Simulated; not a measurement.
# Two runs on TiAl

System: TiAl (2 atoms in the cell).
Method of the first run: Kohn-Sham DFT of a periodic cell, LDA, built-in PAW, no spin polarisation.

The structure derives from a Materials Project entry. Text and figures count atoms from 1; the logs count them from 0 in places.

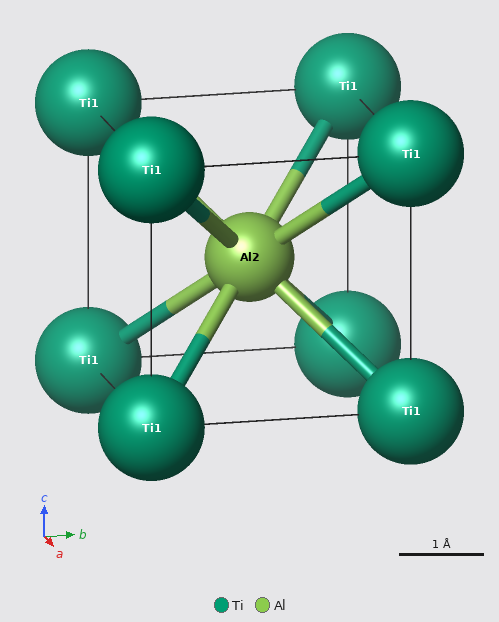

The input geometry (ball-and-stick view of the cell of the calculation, seen slightly off an axis; atoms are numbered from 1 in the order of the input). An atom can appear more than once, as a periodic image. Near neighbours in the periodic cell (some may lie outside the picture): Ti has 8 Al at 2.75 Å; Al has 8 Ti at 2.75 Å.

### Input file, the first run
```yaml
crystal:
  lattice:
    - [3.179064, 0.0, 0.0]
    - [0.0, 3.179064, 0.0]
    - [0.0, 0.0, 3.179064]
  atoms:
    - { symbol: Ti, position: [0.0, 0.0, 0.0] }
    - { symbol: Al, position: [0.5, 0.5, 0.5] }
hamiltonian:
  xc: lda
  pseudopotentials: { kind: paw }
kpoints:
  mp_grid: { grid: [8, 8, 8] }
scf:
  occupations: { method: fermi_dirac, width: 0.05 }
output:
  forces: true
  stress: true
  eigenvalues: true
relax:
  f_tol: 0.01
  max_steps: 40
  cell: { stress_tol: 0.05 }
```

Command:
```bash
dft run input.yaml --threads 2 --pin off --max-ram 5632MiB --backend cpu --events-out ev --progress --plain --runs-dir out
```

Hardware: 2 threads of Arm Neoverse V1, 24 GiB of memory available, shared host.

### Output, shortened to warnings, some set-up lines, iterations and results (the first run)
```
Basis set: ecut = 420 eV, 619 PW (Γ)
Symmetry: 48 space group operations
k-points: 35 of 512
Initial density: superposition of atomic densities (neutral atoms: chi_scale 0, normalization atom), corrected by the library's trained network
[...]
SCF iter   1: F=—  HF=-2963.719500 eV  |F-HF|=—  |Δ(HF+E_count)|=         —  Δρ=7.82e-3  dr2=3.12e-2  ethr=1.77e-3  ⟨swp⟩=5.0  Hψ=2169  notcnv=0
SCF iter   2: F=—  HF=-2963.716174 eV  |F-HF|=—  |Δ(HF+E_count)|=   3.33e-3  Δρ=5.52e-3  dr2=1.69e-2  ethr=2.08e-4  ⟨swp⟩=1.0  Hψ=700  notcnv=0
SCF iter   3: F=—  HF=-2963.712326 eV  |F-HF|=—  |Δ(HF+E_count)|=   3.85e-3  Δρ=4.55e-4  dr2=3.76e-5  ethr=1.12e-4  ⟨swp⟩=2.1  Hψ=636  notcnv=0
SCF iter   4: F=—  HF=-2963.712333 eV  |F-HF|=—  |Δ(HF+E_count)|=   7.26e-6  Δρ=2.85e-5  dr2=2.63e-7  ethr=2.51e-7  ⟨swp⟩=2.1  Hψ=528  notcnv=0
SCF iter   5: F=-2963.712333 eV  HF=-2963.712333 eV  |F-HF|=6.26e-9  |Δ(HF+E_count)|=   4.36e-8  Δρ=7.24e-6  dr2=8.46e-9  ethr=1.76e-9  ⟨swp⟩=2.5  Hψ=670  notcnv=0
[... 32 lines ...]
SCF iter   6: F=-2963.742800 eV  HF=-2963.742800 eV  |F-HF|=4.55e-13  |Δ(HF+E_count)|=    0.00e0  Δρ=1.13e-9  dr2=1.95e-16  ethr=1.00e-12  ⟨swp⟩=1.0  Hψ=420  notcnv=0
SCF iter   7: F=-2963.742800 eV  HF=-2963.742800 eV  |F-HF|=0.00e0  |Δ(HF+E_count)|=    0.00e0  Δρ=2.92e-10  dr2=4.48e-17  ethr=1.00e-12  ⟨swp⟩=1.0  Hψ=420  notcnv=0
SCF iter   8: F=-2963.742800 eV  HF=-2963.742800 eV  |F-HF|=4.55e-13  |Δ(HF+E_count)|=  4.55e-13  Δρ=9.18e-11  dr2=4.87e-18  ethr=1.00e-12  ⟨swp⟩=1.1  Hψ=985  notcnv=0
SCF 5 converged in 8 iterations: F = -2963.742800 eV  dr2 = 4.87e-18
relax step   5: F+E_penalty+E_count = -2963.74279952 eV  Δ(F+E_penalty+E_count) = +3.923e-4 eV  max|allowed force component| = 1.027e-31 eV/Å  Δτ_max = 0.0000 Å  P = -0.032 …
basis re-selected at this cell: Δ(F+E_penalty+E_count) = +3.923e-4 eV, ΔP = -0.029 GPa vs the last step (what re-selecting the basis moved, of the pressure what is left beyond the Pulay correction that the steps carried, after the strain that the cell walked since its last selection, with what the …
SCF converged after 8 iterations
Free energy (F): -2963.742800 eV
Harris-Foulkes:  -2963.742800 eV  (|F-HF|=4.55e-13)
Internal energy: -2963.720640 eV  (E = F + TS)
E sigma→0 (E₀):  -2963.731720 eV
Entropy (-TS):   -0.022160 eV (-11.080 meV/atom)
Fermi energy:    11.856769 eV
--- Per-component energies (eV) ---
  E_band       = -153.079422
  E_kinetic    = 298.546683
  E_local      = -1000.177332  (includes V_loc(G=0)·N_el)
  E_nonlocal   = 24.159917
  E_hartree    = 426.864465
  E_xc         = -137.223375
  E_vxc        = -152.501937  (∫ρ·V_xc dr)
  E_paw        = -1443.207710  (= ΣΔE_a)
  E_vpaw       = -176.835784  (= ΣTr[D̂ρ^β])
  E_aug_tail   = 0.000100  (compensation charges beyond the density's cutoff)
  E_ewald      = -1133.065054
  E_core_change = 0.381667  (= ΣΔE_core)
  E_smearing   = -0.022160  (= −TS)
  E_closure    = 0.000000  (closes the sum)
  Σ components = -2963.742800   (vs F -2963.742800, Δ=0.00e0)
--- Forces (eV/Å), atoms counted from 1 ---
  atom   1  Ti    -0.00000000     0.00000000     0.00000000
  atom   2  Al    -0.00000000    -0.00000000     0.00000000
  max |Σ_I F_I| component: 2.49e-31 eV/Å
--- Stress (GPa, compression-positive) ---
       -0.032071      -0.000000       0.000000
       -0.000000      -0.032071       0.000000
        0.000000       0.000000      -0.032071
  P = ⅓ Tr σ = -0.0321 GPa (-0.321 kbar)
--- Relaxed structure (4 steps of the walk, 4 accepted, 1 SCFs on fresh bases) ---
  F+E_penalty+E_count = -2963.74279952 eV   max|allowed force component| = 1.027e-31 eV/Å   (the final SCF, on the basis selected at the relaxed cell)
  cell:  # Å, volume = 30.5273 Å³
    - [3.1253309878748032, -2.0061770254033704e-34, 3.290130321661528e-34]
    - [-2.0061770254033704e-34, 3.1253309878748032, 0.0]
    - [-5.697542752145573e-34, 0.0, 3.1253309878748032]
  atoms:
    - { symbol: Ti, position: [1.6659958236339027e-34, -2.524236096415004e-36, -2.6903664324766744e-50] }
    - { symbol: Al, position: [0.5, 0.5, 0.5] }
```

The second run used a changed input.

### The two runs side by side

```tsv
quantity	the first run	the second run
outcome	converged	converged
free energy per atom (eV)	−1481.8714	−1518.8522
energy per atom, smearing taken to zero (eV)	−1481.8659	−1518.8465
gap on the mesh (eV)	0.00	0.00
pressure (GPa)	−0.03	0.00
volume per atom (Å³)	15.26	16.19
largest force (eV/Å)	0.000	0.000
SCF iterations	32	27
irreducible k-points	35	35
wall time (shared host)	3.1 s	2.7 s
```

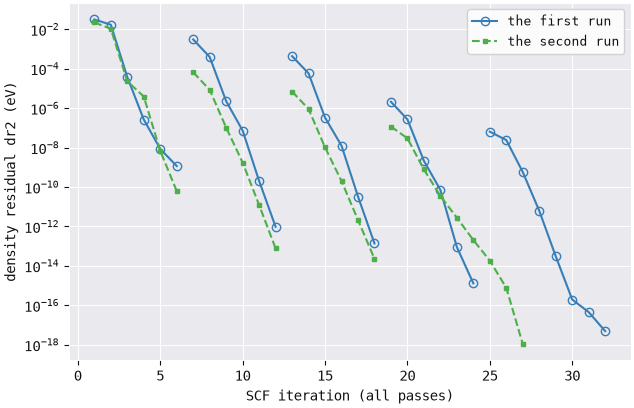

Convergence of the two runs: density residual dr2 against the SCF iteration. A break in a curve parts two SCF passes. The first run takes 32 iterations in all, and the second run takes 27.

Which change of the input explains these differences?

The change (lines with − go, lines with + come):
```diff
-  xc: lda
+  xc: pbe
```

The total energies belong to different methods, so their difference says nothing on which is more stable or more accurate. The volume per atom goes from 15.26 to 16.19 Å³. The functional changes from LDA to PBE. The SCF takes 27 iterations over all geometry steps against 32.

### Output, shortened to warnings, some set-up lines, iterations and results (the second run)
```
Basis set: ecut = 420 eV, 619 PW (Γ), exchange–correlation on 48×48×48 points (8 copies of the dense FFT grid, shifted against one another)
Symmetry: 48 space group operations
k-points: 35 of 512
Initial density: superposition of atomic densities (neutral atoms: chi_scale 0, normalization atom), corrected by the library's trained network
[...]
SCF iter   1: F=—  HF=-3037.708939 eV  |F-HF|=—  |Δ(HF+E_count)|=         —  Δρ=7.14e-3  dr2=2.21e-2  ethr=1.77e-3  ⟨swp⟩=5.0  Hψ=2142  notcnv=0
SCF iter   2: F=—  HF=-3037.706285 eV  |F-HF|=—  |Δ(HF+E_count)|=   2.65e-3  Δρ=4.60e-3  dr2=1.05e-2  ethr=1.47e-4  ⟨swp⟩=1.1  Hψ=705  notcnv=0
SCF iter   3: F=—  HF=-3037.703842 eV  |F-HF|=—  |Δ(HF+E_count)|=   2.44e-3  Δρ=4.22e-4  dr2=2.28e-5  ethr=7.03e-5  ⟨swp⟩=2.1  Hψ=649  notcnv=0
SCF iter   4: F=—  HF=-3037.703836 eV  |F-HF|=—  |Δ(HF+E_count)|=   6.71e-6  Δρ=1.22e-4  dr2=3.85e-6  ethr=1.52e-7  ⟨swp⟩=2.5  Hψ=646  notcnv=0
SCF iter   5: F=-3037.703835 eV  HF=-3037.703835 eV  |F-HF|=3.18e-9  |Δ(HF+E_count)|=   9.53e-7  Δρ=7.33e-6  dr2=6.84e-9  ethr=2.57e-8  ⟨swp⟩=2.9  Hψ=696  notcnv=0
[... 25 lines ...]
SCF iter   7: F=-3037.704493 eV  HF=-3037.704493 eV  |F-HF|=0.00e0  |Δ(HF+E_count)|=  4.55e-13  Δρ=5.82e-9  dr2=1.82e-14  ethr=1.00e-12  ⟨swp⟩=1.0  Hψ=420  notcnv=0
SCF iter   8: F=-3037.704493 eV  HF=-3037.704493 eV  |F-HF|=4.55e-13  |Δ(HF+E_count)|=    0.00e0  Δρ=1.24e-9  dr2=7.61e-16  ethr=1.00e-12  ⟨swp⟩=1.0  Hψ=420  notcnv=0
SCF iter   9: F=-3037.704493 eV  HF=-3037.704493 eV  |F-HF|=1.82e-12  |Δ(HF+E_count)|=  1.82e-12  Δρ=5.77e-11  dr2=1.07e-18  ethr=1.00e-12  ⟨swp⟩=1.6  Hψ=1006  notcnv=0
SCF 4 converged in 9 iterations: F = -3037.704493 eV  dr2 = 1.07e-18
relax step   4: F+E_penalty+E_count = -3037.70449320 eV  Δ(F+E_penalty+E_count) = -5.162e-5 eV  max|allowed force component| = 1.315e-31 eV/Å  Δτ_max = 0.0000 Å  P = -0.003 …
basis re-selected at this cell: Δ(F+E_penalty+E_count) = -5.162e-5 eV, ΔP = +0.002 GPa vs the last step (what re-selecting the basis moved, of the pressure what is left beyond the Pulay correction that the steps carried, after the strain that the cell walked since its last selection, with what the …
SCF converged after 9 iterations
Free energy (F): -3037.704493 eV
Harris-Foulkes:  -3037.704493 eV  (|F-HF|=1.82e-12)
Internal energy: -3037.681448 eV  (E = F + TS)
E sigma→0 (E₀):  -3037.692971 eV
Entropy (-TS):   -0.023045 eV (-11.523 meV/atom)
Fermi energy:    11.352404 eV
--- Per-component energies (eV) ---
  E_band       = -163.951210
  E_kinetic    = 296.278968
  E_local      = -1025.178916  (includes V_loc(G=0)·N_el)
  E_nonlocal   = 19.267543
  E_hartree    = 436.247884
  E_xc         = -137.669771
  E_vxc        = -151.513231  (∫ρ·V_xc dr)
  E_paw        = -1515.560309  (= ΣΔE_a)
  E_vpaw       = -175.301465  (= ΣTr[D̂ρ^β])
  E_aug_tail   = 0.000124  (compensation charges beyond the density's cutoff)
  E_ewald      = -1111.066969
  E_smearing   = -0.023045  (= −TS)
  E_closure    = -0.000000  (closes the sum)
  Σ components = -3037.704493   (vs F -3037.704493, Δ=0.00e0)
--- Forces (eV/Å), atoms counted from 1 ---
  atom   1  Ti     0.00000000     0.00000000    -0.00000000
  atom   2  Al     0.00000000     0.00000000     0.00000000
  max |Σ_I F_I| component: 3.53e-31 eV/Å
--- Stress (GPa, compression-positive) ---
       -0.002576       0.000000       0.000000
        0.000000      -0.002576      -0.000000
        0.000000      -0.000000      -0.002576
  P = ⅓ Tr σ = -0.0026 GPa (-0.026 kbar)
--- Relaxed structure (3 steps of the walk, 3 accepted, 1 SCFs on fresh bases) ---
  F+E_penalty+E_count = -3037.70449320 eV   max|allowed force component| = 1.315e-31 eV/Å   (the final SCF, on the basis selected at the relaxed cell)
  cell:  # Å, volume = 32.3766 Å³
    - [3.1872096125098905, -6.419766481290787e-35, 4.81482486096809e-35]
    - [-1.2839532962581572e-34, 3.1872096125098905, 1.6049416203226965e-35]
    - [4.81482486096809e-35, 1.6049416203226965e-35, 3.1872096125098905]
  atoms:
    - { symbol: Ti, position: [-5.739448389283571e-49, -3.4708246325706186e-36, -3.786354144622494e-36] }
    - { symbol: Al, position: [0.5, 0.5, 0.5] }
```
